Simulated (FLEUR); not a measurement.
## A series of single points on Be2C

System: Be2C (Fm-3m, 3 atoms in the cell).
Method: Kohn-Sham DFT of a periodic cell, PBE, all-electron, no spin polarisation (FLEUR MaX-R8.1 (later development tree)).

The 7 runs differ only in the geometry, by an even scaling of the cell at fixed fractional positions. The structure derives from an entry of the Crystallography Open Database.

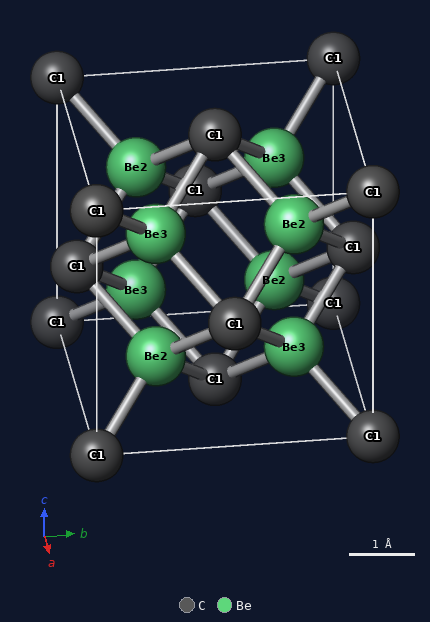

Figure 1. The structure of run 4 (ball-and-stick view of the cell 4 times as large as that of the calculation, set on its symmetry axes, seen at an oblique angle; atoms are numbered from 1 in the order of the input).

## Input of run 4
```
<?xml version="1.0" encoding="UTF-8" standalone="no"?>
<fleurInput fleurInputVersion="0.39">
   <comment>
      Be2C                                                                                                
   </comment>
   <calculationSetup>
      <cutoffs Kmax="4.53" Gmax="14.0" GmaxXC="14.0" numbands="0"/>
      <scfLoop itmax="60" minDistance="0.00001" maxIterBroyd="15" imix="Anderson" alpha="0.05" precondParam="0.0" spinf="2.0" sdNocoIR="T"/>
      <coreElectrons ctail="T" frcor="F" kcrel="0" coretail_lmax="0"/>
      <xcFunctional name="pbe" relativisticCorrections="F"/>
      <magnetism jspins="1"/>
      <soc l_soc="F" theta="0.0" phi="0.0" spav="F"/>
      <expertModes spex="0" secvar="F"/>
      <geometryOptimization l_f="T" forcealpha="1.0" forcemix="BFGS" epsdisp="0.0005" epsforce="0.0002"/>
      <ldaU l_linMix="F" mixParam="0.05" spinf="1.0"/>
   </calculationSetup>
   <cell>
      <bzIntegration valenceElectrons="12.0" mode="hist" fermiSmearingEnergy="0.00183747">
         <kPointListSelection listName="default-1"/>
         <!-- k-points included here -->
         <xi:include xmlns:xi="http://www.w3.org/2001/XInclude" href="kpts.xml"> </xi:include>
      </bzIntegration>
      <!-- symmetry operations included here -->
      <xi:include xmlns:xi="http://www.w3.org/2001/XInclude" href="sym.xml"> </xi:include>
      <bulkLattice scale="1.0">
         <bravaisMatrix>
            <row-1>    0.0000000000000000     4.0912570597590001     4.0912570597590001</row-1>
            <row-2>    4.0912570597590001     0.0000000000000000     4.0912570597590001</row-2>
            <row-3>    4.0912570597590001     4.0912570597590001     0.0000000000000000</row-3>
         </bravaisMatrix>
      </bulkLattice>
   </cell>
   <atomSpecies>
      <species name="Carbon (C)" element="C" atomicNumber="6">
         <mtSphere radius="1.59" gridPoints="543" logIncrement="0.019"/>
         <atomicCutoffs lmax="8" lnonsphr="6"/>
         <electronConfig flipSpins="F">
            <coreConfig>(1s1/2)</coreConfig>
            <valenceConfig>(2s1/2) (2p1/2) (2p3/2)</valenceConfig>
            <stateOccupation state="(2p1/2)" spinUp="0.333333" spinDown="0.333333"/>
            <stateOccupation state="(2p3/2)" spinUp="0.666667" spinDown="0.666667"/>
         </electronConfig>
         <energyParameters s="2" p="2" d="3" f="4"/>
         <lo type="SCLO" l="0" n="2" eDeriv="2"/>
         <lo type="SCLO" l="1" n="2" eDeriv="2"/>
         <lo type="SCLO" l="2" n="3" eDeriv="2"/>
      </species>
      <species name="Beryllium (Be)" element="Be" atomicNumber="4">
         <mtSphere radius="1.59" gridPoints="543" logIncrement="0.018"/>
         <atomicCutoffs lmax="8" lnonsphr="6"/>
         <electronConfig flipSpins="F">
            <coreConfig></coreConfig>
            <valenceConfig>(1s1/2) (2s1/2)</valenceConfig>
         </electronConfig>
         <energyParameters s="2" p="2" d="3" f="4"/>
         <lo type="SCLO" l="0" n="1" eDeriv="0"/>
         <lo type="SCLO" l="1" n="2" eDeriv="2"/>
         <lo type="SCLO" l="2" n="3" eDeriv="2"/>
      </species>
   </atomSpecies>
   <atomGroups>
      <atomGroup species="Carbon (C)">
         <relPos label="                   1">.0000000000 .0000000000 .0000000000</relPos>
         <force calculate="T" relaxXYZ="TTT"/>
      </atomGroup>
      <atomGroup species="Beryllium (Be)">
         <relPos label="                   2">-1.000/4.000 -1.000/4.000 -1.000/4.000</relPos>
         <relPos label="                   3">1.000/4.000 1.000/4.000 1.000/4.000</relPos>
         <force calculate="T" relaxXYZ="TTT"/>
      </atomGroup>
   </atomGroups>
   <output dos="F" band="F" slice="F">
      <checks vchk="F" cdinf="F"/>
      <bandDOS minEnergy="-.5*Htr" maxEnergy="0.5*Htr" sigma="0.015" storeEVData="T"/>
      <vacuumDOS vacdos="F" integ="F" star="F" nstars="0" locx1="0.0" locy1="0.0" locx2="0.0" locy2="0.0" nstm="0" tworkf="0.0"/>
      <unfoldingBand unfoldBand="F" supercellX="1" supercellY="1" supercellZ="1"/>
      <plotting iplot="0" polar="F">
         <plot TwoD="T" vec1="  1.0  0.0  0.0" vec2="  0.0  1.0  0.0" vec3="  0.0  0.0  1.0" zero="  0.0  0.0  0.0" file="plot"/>
      </plotting>
      <chargeDensitySlicing numkpt="0" minEigenval="0.0" maxEigenval="0.0" nnne="0" pallst="F"/>
      <specialOutput eonly="F"/>
      <moessbauerParams electricFieldGradient="T" isomerShift="T" coreHyperfine="T" valenceHyperfine="T"/>
      <magneticCircularDichroism mcd="F" energyLo="-10.0" energyUp="0.0"/>
   </output>
  <!-- We include the file relax.xml here to enable relaxations (see documentation) -->
  <xi:include xmlns:xi="http://www.w3.org/2001/XInclude" href="relax.xml"> <xi:fallback/> </xi:include>
</fleurInput>
```

Command:
```bash
inpgen -f crystal.txt -profile fastHighL; fleur_MPI
```

Run 2 has the same physical settings and fractional positions; its lattice vectors (Å) are:
```
   0.000000    2.135740    2.135740
   2.135740    0.000000    2.135740
   2.135740    2.135740    0.000000
```

## Results, with one run withheld

```tsv
run	volume per atom (Å³)	free energy per atom, from the lowest run given (meV)	gap on the mesh (eV)
1	6.359	16.00	1.29
2	6.495	?	?
3	6.630	1.51	1.27
4	6.765	0.00	1.26
5	6.901	1.92	1.25
6	7.036	6.93	1.24
7	7.171	14.75	1.23
```

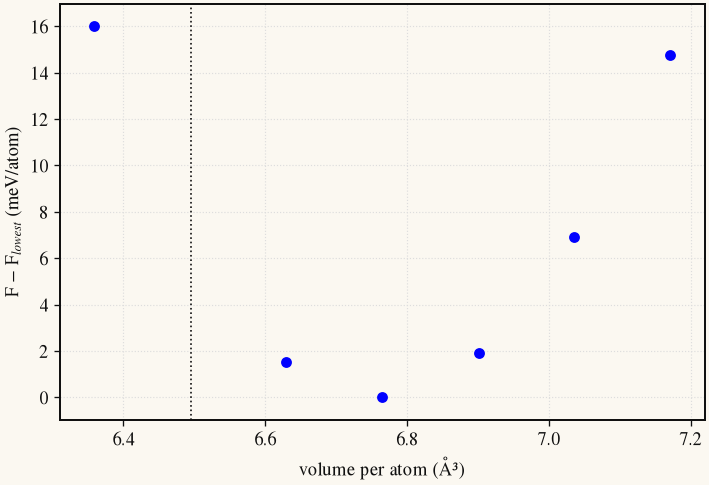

Figure 2. Free energy per atom of the runs given; the dotted line marks run 2.

Estimate the energy of run 2 from the others.

A cubic polynomial in V^(−2/3) (the Birch–Murnaghan form), fitted to the 6 runs given, misses them by at most 0.01 meV per atom. With x = V^(−2/3) − 0.27857 Å⁻², it reads F = 0.19757 − 310.92 x + 1.2273e+05 x² − 1.2223e+05 x³ (meV per atom). At run 2 it gives 6.69 meV per atom, and the run itself gives 6.74. The fit has its minimum at 6.755 Å³ per atom, where V d²F/dV² gives 202 GPa: the bulk modulus at this level, since symmetry fixes the shape and the positions. The gap on the mesh goes, without turning, from 1.29 eV in run 1 to 1.23 eV in run 7; run 2 has 1.28 eV. These are gaps of this functional on this mesh, which can miss the band edges; they aren't the measured gap.

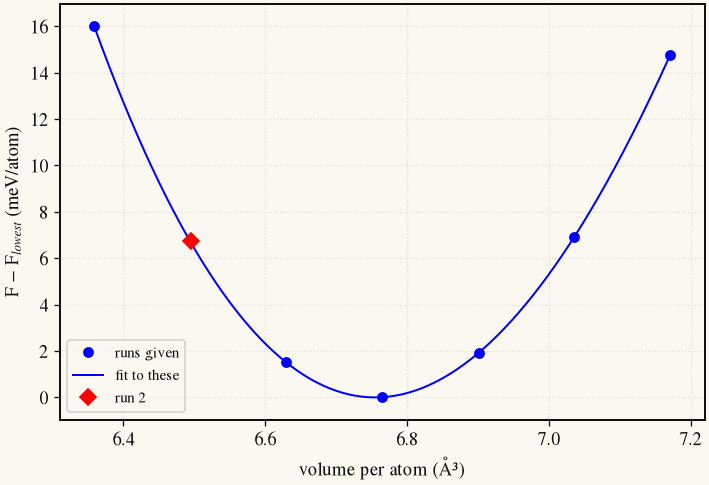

Figure 3. The fit and the withheld run.

## End of the output (run 2)
```
[...]

 Iteration:     7   Distance:       0.04878219 me/bohr^3
Nuclear radius smaller than smallest radial mesh point for atom type 2 -- skipping its core isomer shift
Nuclear radius smaller than smallest radial mesh point for atom type 2 -- skipping its isomer shift

 Iteration:     8   Distance:       0.02009819 me/bohr^3
Nuclear radius smaller than smallest radial mesh point for atom type 2 -- skipping its core isomer shift
Nuclear radius smaller than smallest radial mesh point for atom type 2 -- skipping its isomer shift

 Iteration:     9   Distance:       0.00147013 me/bohr^3
Nuclear radius smaller than smallest radial mesh point for atom type 2 -- skipping its core isomer shift
Nuclear radius smaller than smallest radial mesh point for atom type 2 -- skipping its isomer shift

 Iteration:    10   Distance:       0.00127529 me/bohr^3
Nuclear radius smaller than smallest radial mesh point for atom type 2 -- skipping its core isomer shift
Nuclear radius smaller than smallest radial mesh point for atom type 2 -- skipping its isomer shift

 Iteration:    11   Distance:       0.00064851 me/bohr^3
Nuclear radius smaller than smallest radial mesh point for atom type 2 -- skipping its core isomer shift
Nuclear radius smaller than smallest radial mesh point for atom type 2 -- skipping its isomer shift

 Iteration:    12   Distance:       0.00002237 me/bohr^3
Nuclear radius smaller than smallest radial mesh point for atom type 2 -- skipping its core isomer shift
Nuclear radius smaller than smallest radial mesh point for atom type 2 -- skipping its isomer shift

 Iteration:    13   Distance:       0.00002487 me/bohr^3
Nuclear radius smaller than smallest radial mesh point for atom type 2 -- skipping its core isomer shift
Nuclear radius smaller than smallest radial mesh point for atom type 2 -- skipping its isomer shift

 Iteration:    14   Distance:       0.00000018 me/bohr^3

 ********************************************************************
 Run finished successfully
 Stop message:
   all done
 ********************************************************************
```

Wall time of the runs with 3 atoms in the input: PBE equation of state (6 runs), 14 to 16 s each; PBE single point, 27 s. They ran on one thread of Arm Neoverse V2. Each time covers all that its run computed. The hosts were shared with other jobs, which can slow a run.
